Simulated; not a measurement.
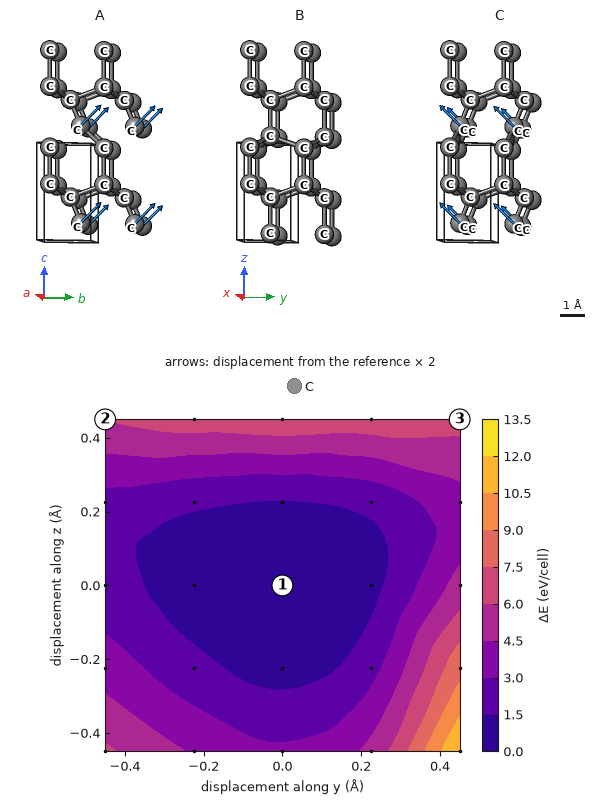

Energy scan for solid C (P6_3/mmc), in which a C atom (one in each cell of 4 atoms) is moved over the plane of the Cartesian directions y and z, all else fixed. The map is interpolated between the computed points (dots). The frames are shuffled; each belongs to one numbered point. A ball-and-stick model of the cell of the calculation, repeated 2 × 2 × 2 with one cell outlined, seen nearly along the normal of the scanned plane. Blue arrows: displacements from the reference.

Theory: DFT PBE, scalar-relativistic, plane waves, PAW. Settings: plane-wave cutoff 420 eV; k-point mesh 12 × 12 × 6; occupations gaussian; smearing width 0.05 eV; no spin polarisation. Energies (free energies at the smearing named) are counted from the relaxed crystal.

### Which frame belongs to which numbered point?

Point 1 is frame B, at (0.000, 0.000) and 0.00 eV/cell; 2 is frame C, at (−0.450, 0.450) and 6.05 eV/cell; 3 is frame A, at (0.450, 0.450) and 6.55 eV/cell. In pairs of (displacement along y (Å); displacement along z (Å)): the lowest computed point lies at (0.000, 0.000) (0.00 eV/cell), the highest at (0.450, −0.450) (12.07 eV/cell). The band gap on the mesh, 3.35 eV in the reference, closes at 17 of the 25 computed points.

Run times: 25 of the runs behind this (PBE single point; inputs of 4 atoms) needed 0.93 to 6.8 s of wall time each (median 4.4 s), on 2 threads of Intel Xeon Platinum 8259CL (Skylake/Cascade Lake). Launch command: `dft run input.yaml --threads 2 --pin off --max-ram 5120MiB --backend cpu --events-out ev --progress --plain --runs-dir out`. The hosts were shared, so the times are rough. The program was a development build.
